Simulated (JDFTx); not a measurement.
## A series of single points on SnP

System: SnP (I4mm, 2 atoms in the cell).
Method: Kohn-Sham DFT of a periodic cell, PBE, PseudoDojo-SR-PBE-0.5-standard, no spin polarisation (JDFTx 1.7.0 (patched build)).

The 7 runs differ only in the geometry, by an even scaling of the cell at fixed fractional positions. The structure derives from a Materials Project entry.

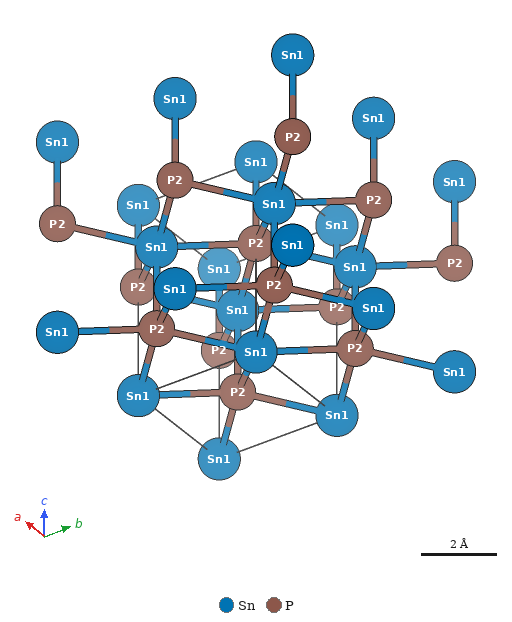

Figure 1. The structure of run 4 (ball-and-stick view of the cell 2 times as large as that of the calculation, set on its symmetry axes, repeated 2 × 2 × 1, seen at an oblique angle; atoms are numbered from 1 in the order of the input).

### Input of run 4
```
lattice \
   -3.6289209770     3.6289209770     3.6289209770 \
    3.6289209770    -3.6289209770     3.6289209770 \
    5.7353964705     5.7353964705    -5.7353964705
coords-type Lattice
ion Sn     0.0006089000     0.0006089000     0.0000000000 1
ion P      0.5713921000     0.5713921000     0.0000000000 1

ion-species pseudo/Sn.upf
ion-species pseudo/P.upf
elec-cutoff 36
elec-ex-corr gga-PBE
kpoint-folding 10 10 10
elec-smearing Fermi 0.0018374661
elec-n-bands 15
electronic-SCF nIterations 100 energyDiffThreshold 1e-08
electronic-minimize nIterations 30 energyDiffThreshold 1e-7
forces-output-coords Cartesian

dump-name run.$VAR
dump End Ecomponents EigStats BandEigs Kpoints Forces Stress
```

Command:
```bash
jdftx -c 1 -i SnP.in -o SnP.out
```

Run 3 differs from it as follows:
```diff
-   -3.6289209770     3.6289209770     3.6289209770 \
-    3.6289209770    -3.6289209770     3.6289209770 \
-    5.7353964705     5.7353964705    -5.7353964705
+   -3.6045650688     3.6045650688     3.6045650688 \
+    3.6045650688    -3.6045650688     3.6045650688 \
+    5.6969027169     5.6969027169    -5.6969027169
```

### Results, with one run withheld

| run | volume per atom (Å³) | free energy per atom, from the lowest run given (meV) | pressure (GPa) |
| --- | --- | --- | --- |
| 1 | 21.042 | 37.90 | 7.11 |
| 2 | 21.489 | 20.92 | 5.07 |
| 3 | 21.937 | ? | ? |
| 4 | 22.385 | 2.51 | 1.63 |
| 5 | 22.832 | 0.00 | 0.18 |
| 6 | 23.280 | 1.31 | −1.11 |
| 7 | 23.728 | 6.03 | −2.26 |

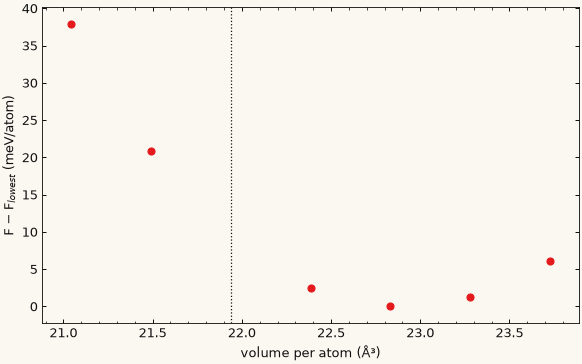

Figure 2. Free energy per atom of the runs given; the dotted line marks run 3.

Fit the runs given and predict run 3.

A cubic polynomial in V^(−2/3) (the Birch–Murnaghan form), fitted to the 6 runs given, misses them by under 0.01 meV per atom. With x = V^(−2/3) − 0.12575 Å⁻², it reads F = 2.114 + 2500.2 x + 7.3135e+05 x² + 2.5327e+06 x³ (meV per atom). At run 3 it gives 9.31 meV per atom, and the run itself gives 9.31. The slope of the fit gives a pressure −dF/dV of 3.26 GPa there, and the run prints 3.25 GPa. The fit has its minimum at 22.895 Å³ per atom, where V d²F/dV² gives 68.7 GPa. Cell shape and fractional positions are held, so this is the stiffness under even scaling; the relaxed bulk modulus wasn't computed.

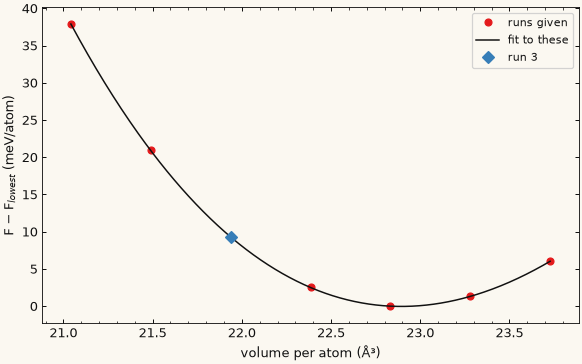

Figure 3. The fit and the withheld run.

### Some lines of the output (run 3)
```
[...]
unit cell volume = 296.077
     Etot =      -74.3317020557307160
        F =      -74.3318274983076037
	HOMO-LUMO gap: +0.000944
	Optical gap  : +0.055157 at state 28 ( [ +0.000000 +0.500000 +0.000000 ] spin 0 )
```

Run times: 7 timed runs behind this (PBE equation of state; inputs of 2 atoms) needed 5.2 to 5.3 min of wall time each (median 5.3 min), on one thread of Arm Neoverse V1. The hosts were shared with other jobs, which can slow a run.
